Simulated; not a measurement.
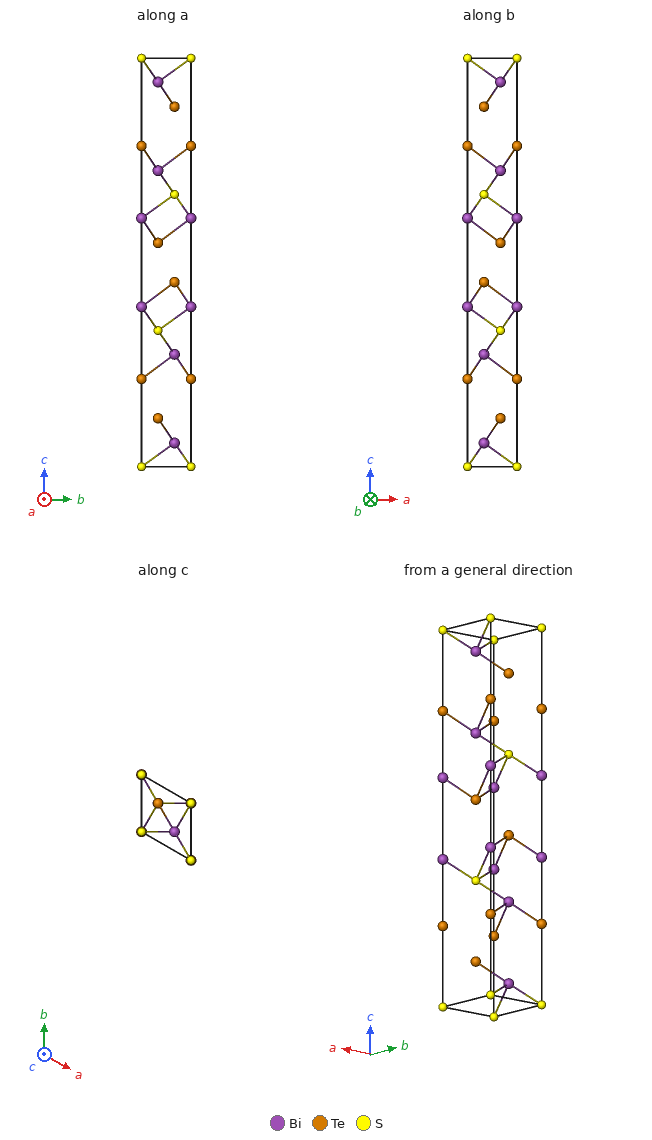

Shown here is a ball-and-stick view of the crystal, taken along the a axis, along the b axis, along the c axis and from a general direction. The lines enclose the conventional unit cell; boundary atoms appear with their images.

Contacts drawn as bonds: Bi–S up to 3.29 Å, Bi–Te up to 3.72 Å (cut-off distances).

> What composition does the cell have?

Bi₂Te₂S. The cell holds 6 Bi, 6 Te, 3 S, counting shared atoms by their share.

> Space group?

R-3m (No. 166), with Bi on 6c, Te on 6c and S on 3a.

> How is Te coordinated?

Each Te has three Bi in a trigonal pyramidal arrangement.

> How far does the bonding extend?

The contacts within bonding distance build Bi2Te2S layers parallel to (001).

The structure was taken from a structure based on an entry of the Crystallography Open Database. The cell was then strained or its atoms displaced on purpose. It went into a calculation with the program.

At this level of theory the cell isn't at rest (compressed, at 4 GPa), so its distances can differ from those at equilibrium, the more so the softer the solid.

The PBE single point behind this (5 atoms in its input) needed 4.6 s of wall time on 4 threads of Intel Xeon 6975P-C (Granite Rapids), with a peak memory of 0.69 GiB. Launch command: `dft run input.yaml --threads 4 --pin off --max-ram 4608MiB --backend cpu --events-out ev --progress --plain --runs-dir out`. The host was shared, and the program was a development build.
